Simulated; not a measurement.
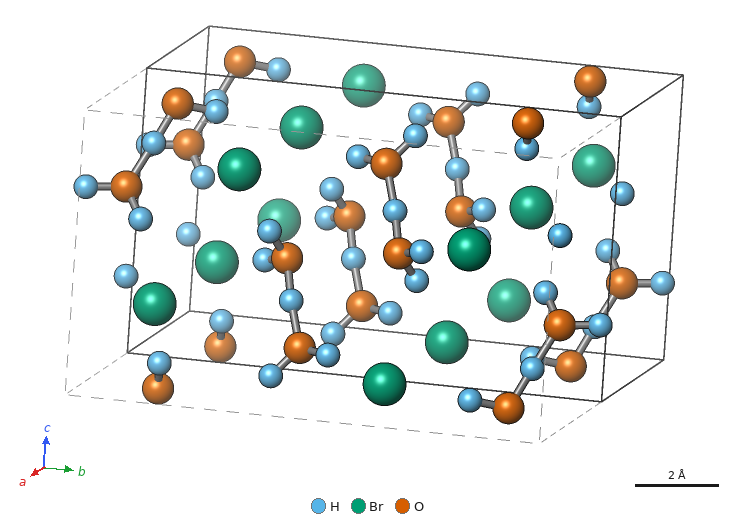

Structure drawing (ball-and-stick), viewed slightly off an axis. The solid frame is a single conventional unit cell within a 2×1×1 block. Cell: a = 4.142 Å, b = 12.360 Å, c = 6.958 Å, α = 90.00°, β = 100.81°, γ = 90.00°.

- Formula: H5BrO2.
- The structure has P2_1/c (No. 14) symmetry and a primitive monoclinic lattice.
- Atoms per cell: 32 (20 H, 4 Br, 8 O).
- Counting contacts within bonding distance, the coordination numbers are H 1 to 2 (mean 1.2) and O 3.

It goes back to a structure listed in the Materials Project. Earlier steps of the study may have refined or changed the cell and positions. A calculation with the program used it as input.

Run time: the run behind this (32 atoms in its input) needed 76 s of wall time on one thread of Arm Neoverse V1. The host was shared, and the program was a development build.
